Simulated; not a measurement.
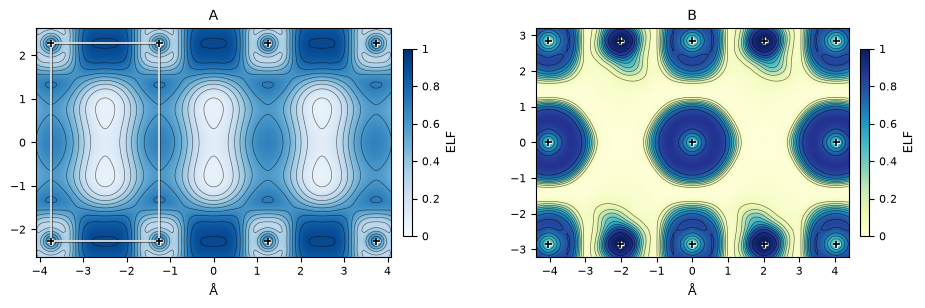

The electron localisation function of 2 systems, each on a plane through atoms (crosses mark nuclei in the plane).

Level of theory: DFT r2SCAN, scalar-relativistic, plane waves, PAW.

System 1: KCoF₃, the (011̄) plane of the conventional cell. Space group Pm-3m; the program warned that a lower state may break the symmetry; spin-polarised.

System 2: Si, the (110) plane of the conventional cell. Space group P6/mmm; a cell that goes back to a database of computed crystals (as listed there, or changed since), not necessarily the ambient phase.

> Match each panel to its system.

Panel A is system 2, Si: the plane holds Si. Si–Si (2.49 Å): the ELF peaks at about 0.90 between the atoms. Panel B is system 1, KCoF₃: the plane holds K, Co and F. Co–F (2.02 Å): the ELF peaks at about 0.80 in the valence shell of F, 0.6 Å from its nucleus, and is about 0.10 at the midpoint: no localised pair shows between them.

Wall-clock times: r2SCAN cell relaxation, 23 s on one thread of Arm Neoverse V2; r2SCAN single point (5 atoms), 7.6 min on one thread of Intel Xeon Platinum 8375C (Ice Lake). Each time covers all that its run computed. The hosts were shared, so the times are rough. The program was a development build.
